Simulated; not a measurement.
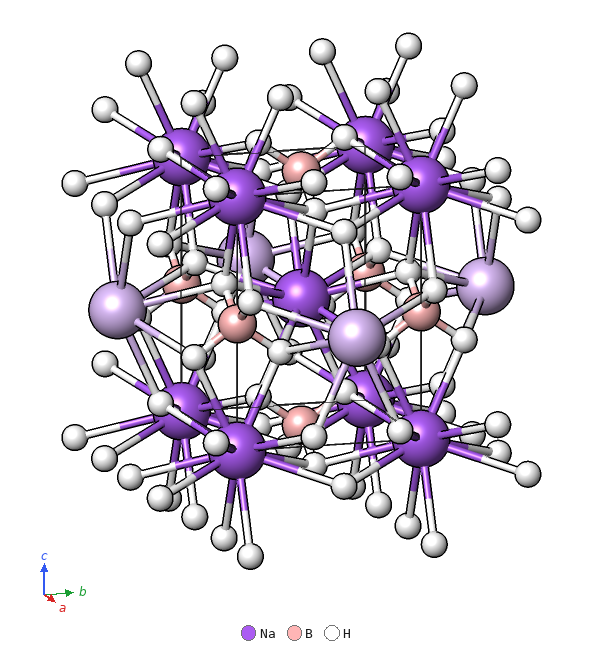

View slightly off an axis, drawn as a ball-and-stick model. The lines enclose the unit cell; boundary atoms appear with their images. Atoms of adjacent cells appear where they bond to atoms in the box, in fainter colours.

NaBH4, a = 4.258 Å, b = 4.258 Å, c = 5.769 Å, α = 90.00°, β = 90.00°, γ = 90.00°. Within 0.01 Å the space group is P4_2/nmc (No. 137), primitive tetragonal. It goes back to a structure listed in the Materials Project. Earlier steps of the study may have refined or changed the cell and positions. The program was used for an electronic-structure calculation on it.

This one geometry was computed with an electronic-structure code (DFT, plane waves, PAW) at four levels of theory: PBE0, PBE, r2SCAN and HSE06.

> How does the band gap change with the level of theory?

PBE: a gap of 6.32 eV, indirect; r2SCAN: a gap of 6.81 eV, indirect; HSE06: a gap of 7.59 eV, indirect; PBE0: a gap of 8.33 eV, indirect.

> Collect the results in a table.

| level | cutoff (eV) | k-mesh of the run's cell | gap (eV) | pressure (GPa) |
| --- | --- | --- | --- | --- |
| PBE0 | 420 | 4×4×4 | 8.33 | 0.9 |
| PBE | 420 | 6×6×4 | 6.32 | 1.8 |
| r2SCAN | 500 | 6×6×4 | 6.81 | 0.4 |
| HSE06 | 420 | 4×4×4 | 7.59 | 1.0 |

Gaps are taken on the k-mesh, the band path or extra points of each run.

Wall time of the runs with 12 atoms in the input: r2SCAN single point, 43 s; PBE band structure, 49 s; PBE0 single point, 2 min; HSE06 single point, 2.5 min. They ran on one NVIDIA H100 GPU, with 2 threads of AMD EPYC 7R13 (Zen 3). Each time covers all that its run computed. The hosts were shared with other jobs. The program was a development build.
